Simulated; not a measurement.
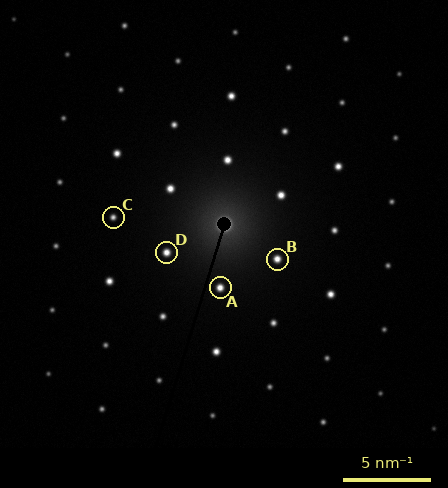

Kinematic zone-axis pattern, calculated for 120 keV electrons with B = 0.5 Å². The zone axis points towards the electron source and the pattern is seen from the source side.

The sample is SrTiO3, space group Pm-3m (No. 221), a = 3.83 Å. Structure: the end point of a relaxation (final pressure about 20 GPa) with the program, DFT, PAW plane waves, pbe+U.

```cif
data_structure
_symmetry_space_group_name_H-M 'Pm-3m'
_symmetry_Int_Tables_number 221
_cell_length_a 3.8275
_cell_length_b 3.8275
_cell_length_c 3.8275
_cell_angle_alpha 90.000
_cell_angle_beta 90.000
_cell_angle_gamma 90.000
_cell_volume 56.07
loop_
_atom_site_label
_atom_site_type_symbol
_atom_site_symmetry_multiplicity
_atom_site_Wyckoff_symbol
_atom_site_fract_x
_atom_site_fract_y
_atom_site_fract_z
_atom_site_occupancy
Sr1 Sr 1 b 0.50000 0.50000 0.50000 1
Ti1 Ti 1 a 0.00000 0.00000 0.00000 1
O1 O 3 d 0.50000 0.00000 0.00000 1
```

Spot A is indexed 0 -1 1 and spot B 1 -1 0.

> Give hkl for C, D.

C = A − 2B = -2 1 1 (d = 1.563 Å). D = A − B = -1 0 1 (d = 2.706 Å).

> Give [uvw].

The cross product of A and B is parallel to [111]; every spot obeys hu + kv + lw = 0.

> What are the spacings of A and B and the angle between them?

d(A) = 2.706 Å, d(B) = 2.706 Å, and the angle is 60.0°.

Time and hardware: the run behind this (10 atoms in its input) took 76 s of wall time on 2 threads (processor not recorded). Launch command: `dft run input.yaml --threads 2 --pin off --max-ram 3584MiB --backend cpu --events-out ev --progress --plain --runs-dir out`. The program was a development build.
